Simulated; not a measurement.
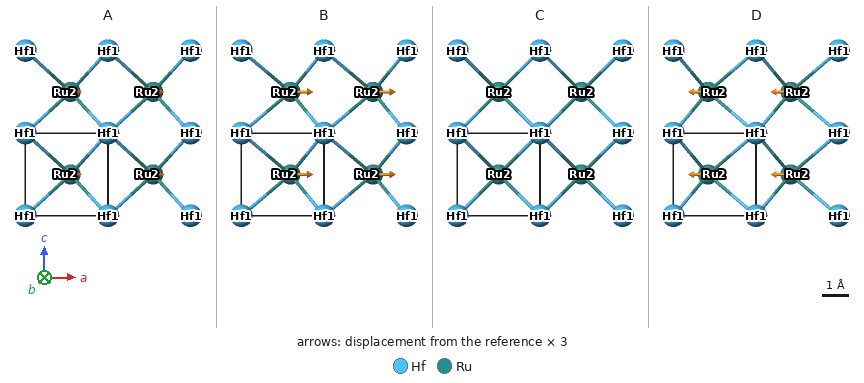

Crystalline HfRu (Pm-3m): the whole Ru sublattice is shifted rigidly, towards the nearest copy of atom 2 (Ru) at 3.225 Å, all else fixed. A ball-and-stick model of the cell of the calculation, repeated 2 × 2 × 2 with one cell outlined, seen along the b axis. Orange arrows: displacements from the reference.

Theory: DFT PBEsol, scalar-relativistic, plane waves, PAW. Set-up: plane-wave cutoff 420 eV; k-point mesh 14 × 14 × 14; occupations gaussian; smearing width 0.15 eV; no spin polarisation. Energies (free energies at the smearing named) are counted from the cell as listed in its source, which wasn't relaxed.

Q: Rank the frames from lowest to highest energy.

A: Lowest first: C (the displacement 0.00 Å, 0.0 meV/cell), A (the displacement −0.15 Å, 71.8 meV/cell), D (the displacement 0.2625 Å, 216.2 meV/cell), B (the displacement −0.30 Å, 279.8 meV/cell). Over the whole scan: the lowest computed point lies at the displacement 0.00 Å (0.0 meV/cell). At the ends of the scan the energy is 279.8 meV/cell (−0.30 Å) and 279.8 meV/cell (0.30 Å). The curvature at zero is about 6.4 eV/Å² per cell. The well is symmetric. At the highest point the shortest interatomic distance is 2.63 Å, against 2.79 Å in the reference. The distortion takes the space group from Pm-3m to P4mm.

Time and hardware: 9 of the runs behind this (PBEsol single point; inputs of 2 atoms) needed 9.7 to 31 s of wall time each (median 30 s), on one thread of Arm Neoverse V1. Launch command: `dft run input.yaml --threads 1 --pin off --max-ram 2560MiB --backend cpu --events-out ev --progress --plain --runs-dir out`. The hosts were shared, and the program was a development build.
